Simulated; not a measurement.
System: rocksalt MgS, space group Fm-3m, 2 atoms in the primitive cell, relaxed with r2SCAN.

```
Mg S
1.0
     0.00000    2.60152    2.60152
     2.60152    0.00000    2.60152
     2.60152    2.60152    0.00000
Mg S
1 1
Direct
  0.00000 0.00000 0.00000
  0.50000 0.50000 0.50000
```

Level of theory: PBE, built-in PAW set, no spin polarisation, no spin-orbit coupling, 8×8×8 k mesh, 420 eV cutoff.

What does the calculation give for the electronic structure? The path is Γ–X–U|K–Γ–L–W–X.

The bands leave a gap. The gap along this path is 2.79 eV and indirect, from the valence-band top at Γ to the conduction-band bottom at X; the smallest direct gap is 3.72 eV, at Γ. Three bands meet at the valence-band top at Γ: it is triply degenerate (spin aside). The top valence band spans 2.4 eV and the lowest conduction band 3.4 eV. The direct gaps are 3.72 eV at Γ, 7.61 eV at W and 5.14 eV at L.

LDA, GGA and most meta-GGA functionals understate gaps.

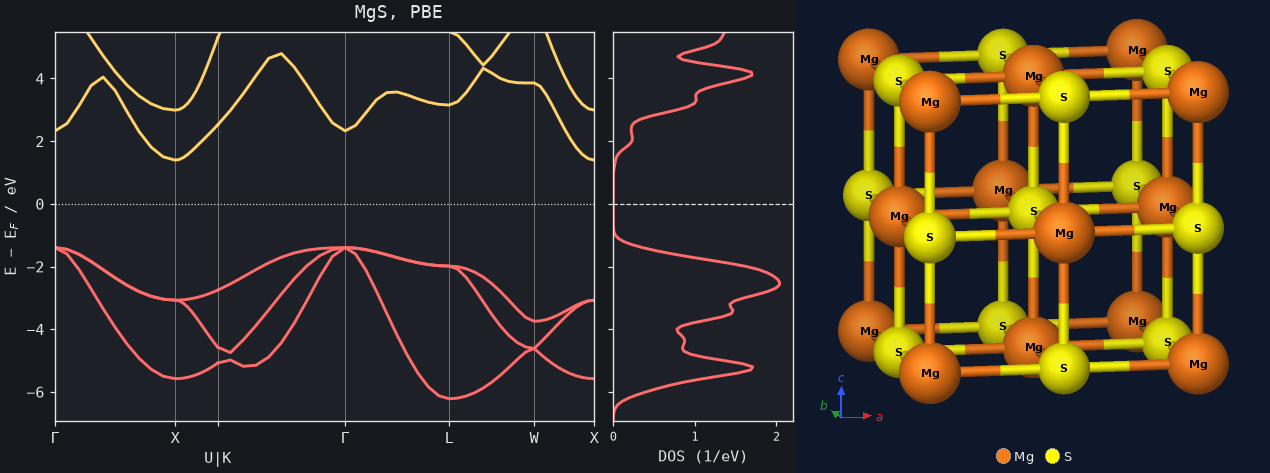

Band structure and density of states, beside the structure. Energies are counted from the Fermi level. The DOS curve is built from the levels of the k mesh with Gaussians 0.55 eV wide, which also blur the band edges; ripples of that width can come from the mesh.

The PBE band structure behind this (2 atoms in its input) took 0.77 s (wall time) on 2 threads of AMD EPYC 7R13 (Zen 3), with a peak memory of 0.39 GiB. Command: `dft run input.yaml --threads 2 --pin off --max-ram 29491MiB --backend cpu --events-out ev --progress --plain --runs-dir out`. The host was shared, so the time is rough. The program was a development build.
